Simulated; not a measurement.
A periodic structure is given below.

```cif
data_structure
_symmetry_space_group_name_H-M 'P 1'
_symmetry_Int_Tables_number 1
_cell_length_a 4.1307
_cell_length_b 4.1307
_cell_length_c 4.1307
_cell_angle_alpha 90.000
_cell_angle_beta 90.000
_cell_angle_gamma 90.000
_cell_volume 70.48
loop_
_atom_site_label
_atom_site_type_symbol
_atom_site_fract_x
_atom_site_fract_y
_atom_site_fract_z
_atom_site_occupancy
Ta1 Ta 0.50000 0.00000 0.00000 1
N1 N 0.00000 0.00000 0.00000 1
Ta2 Ta 0.50000 0.50000 0.50000 1
N2 N 0.00000 0.50000 0.50000 1
Ta3 Ta 0.00000 0.00000 0.50000 1
N3 N 0.50000 0.00000 0.50000 1
Ta4 Ta 0.00000 0.50000 0.00000 1
N4 N 0.50000 0.50000 0.00000 1
```

Characterise the structure given above.

Answer. The stoichiometry is TaN. It is face-centred cubic, space group Fm-3m (No. 225). Type of structure: rock salt (NaCl type). The cell holds 8 atoms (4 Ta, 4 N), Z = 4. The neighbours of Ta are twelve Ta and six N (2.92 Å to Ta, 2.07 Å to N). N is coordinated by six Ta in an octahedral arrangement at 2.07 Å. The bonds build a three-dimensional framework.

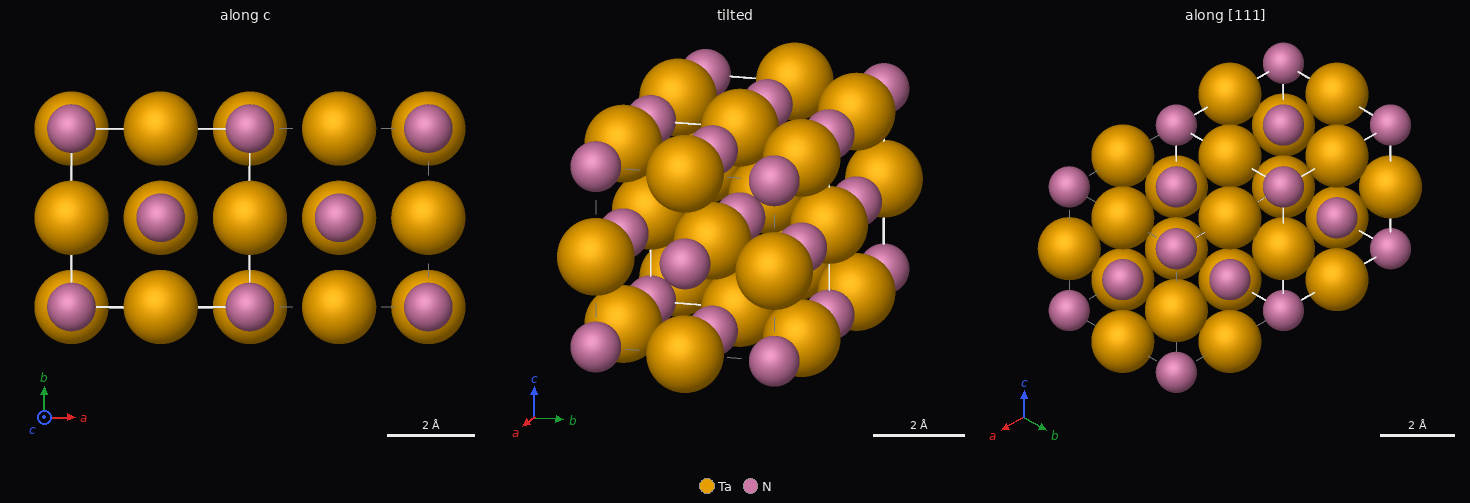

A spheres-only rendering, viewed along the c axis, slightly off an axis and along [111]. The conventional unit cell (solid box) is repeated to 2×1×1 cells. Colours: tantalum orange, nitrogen pink.

Starting structure: a structure as deposited in the Crystallography Open Database. It was relaxed with DFT PBEsol, scalar-relativistic, plane waves, PAW under a constraint or pressure on the cell, so some stress remains.

At this level of theory the run's own cell isn't at rest (compressed, at 90 GPa), so its distances can differ from those at equilibrium, the more so the softer the solid.

Time and hardware: the run behind this (2 atoms in its input) took 29 s on one thread of Intel Xeon at 2.5 GHz (Skylake/Cascade Lake), with a peak memory of 0.39 GiB. Command: `dft run input.yaml --threads 1 --pin off --max-ram 2560MiB --backend cpu --events-out ev --progress --plain --runs-dir out`. The host was shared with other jobs. The program was a development build.
